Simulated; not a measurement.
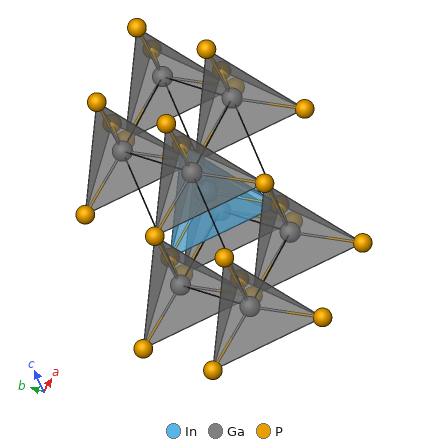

System: InGaP₂, space group R3m (No. 160). The picture shows the cell.

The given structure:
```xyz
4
Lattice="1.9995 1.1544 6.5614 -1.9995 1.1544 6.5614 0.0000 -2.3088 6.5614" Properties=species:S:1:pos:R:3 pbc="T T T"
In    0.0000    0.0000    9.8563
Ga    0.0000    0.0000    0.0011
P     0.0000    0.0000    2.3496
P     0.0000    0.0000   12.3984
```

How it was computed, with an electronic-structure code: mode Grüneisen parameters, minus d ln(frequency) over d ln(volume), from cells at 0.98 and 1.02 times the rest volume with shape and atoms relaxed, modes matched by rank; plane waves with PAW datasets, Γ-centred k mesh. Level: PBEsol, no spin polarisation.

| setting | value |
| --- | --- |
| wave cutoff | 420 eV |
| k mesh | 12×12×12 |
| occupations | fixed |
| phonon method | linear response |
| q mesh | 1×1×1 |

What does the calculation give for the mode Grüneisen parameters against frequency?

They run from −1.63 to 1.54; 2 of the 9 modes have negative values and soften under compression.

| at | frequency (cm⁻¹) | γ |
| --- | --- | --- |
| (0 0 0) | 62.5 | −1.63 |
| (0 0 0) | 62.5 | −1.63 |
| (0 0 0) | 194.4 | 0.92 |
| (0 0 0) | 314.3 | 1.54 |
| (0 0 0) | 314.3 | 1.54 |
| (0 0 0) | 323.4 | 1.14 |
| (0 0 0) | 324.9 | 1.13 |
| (0 0 0) | 324.9 | 1.13 |
| (0 0 0) | 352.0 | 1.38 |

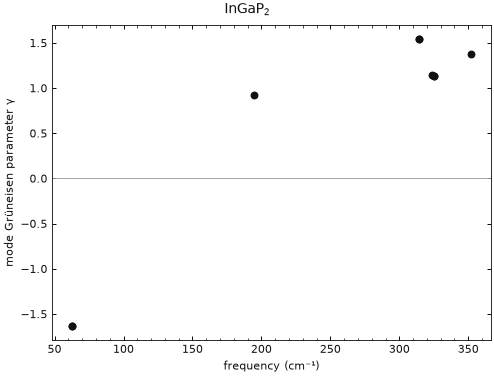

Keep in mind: a crossing between the sampled k points may be missed; response not fully shown to be converged on the k mesh.

Wall times, where recorded: PBEsol fixed-volume relaxation (2 runs, 4 atoms), 88 to 95 s each on 2 threads of Arm Neoverse V2; PBEsol cell relaxation (4 atoms), 6 min on 2 threads of Intel Xeon at 2.5 GHz (Skylake/Cascade Lake); PBEsol phonon run (2 runs), 16 min each on 2 threads of Arm Neoverse V2. Each time covers all that its run computed. The hosts were shared, and the program was a development build.
